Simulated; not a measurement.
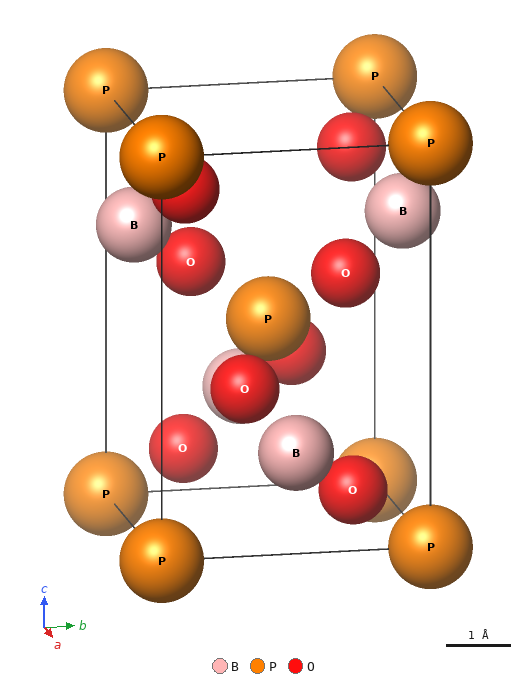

A spheres-only rendering, viewed slightly off an axis. The frame is the conventional unit cell; atoms at its boundary are shown with their periodic copies.

BPO4, space group I-4 (No. 82), a = 4.352 Å, b = 4.352 Å, c = 6.604 Å, α = 90.00°, β = 90.00°, γ = 90.00°. The model was built from a structure based on an entry of the Crystallography Open Database. The cell was then strained or its atoms displaced on purpose. The program was used for an electronic-structure calculation on it.

This one geometry was computed with an electronic-structure code (DFT, plane waves, PAW) at three levels of theory: HSE06, r2SCAN and PBE. It was relaxed with r2SCAN and then strained.

Q: Which level gives the highest pressure at this volume, and what does that say about its equilibrium volume?

A: Highest: PBE (7.1 GPa), which points to the largest equilibrium volume. Lowest, with the smallest volume: HSE06 (0.1 GPa). Levels within 0.5 GPa of each other can't be told apart.

Q: How does the band gap change with the level of theory?

A: PBE: a gap of 7.60 eV, indirect; r2SCAN: a gap of 8.31 eV, indirect; HSE06: a gap of 9.56 eV, indirect.

Q: Collect the results in a table.

A:
| level | cutoff (eV) | k-mesh of the run's cell | gap (eV) | pressure (GPa) |
| --- | --- | --- | --- | --- |
| HSE06 | 420 | 6×6×6 | 9.56 | 0.1 |
| r2SCAN | 500 | 8×8×8 | 8.31 | 0.8 |
| PBE | 420 | 8×8×8 | 7.60 | 7.1 |

Gaps are taken on the k-mesh, the band path or extra points of each run.

Wall times with 6 atoms in the input: PBE single point, 4.1 s; r2SCAN single point, 9.5 s; HSE06 single point, 79 s. They ran on 4 threads of Arm Neoverse V1. Launch command: `dft run input.yaml --threads 4 --pin off --max-ram 4608MiB --backend cpu --events-out ev --progress --plain --runs-dir out`. Each time covers all that its run computed. The hosts were shared with other jobs. The program was a development build.
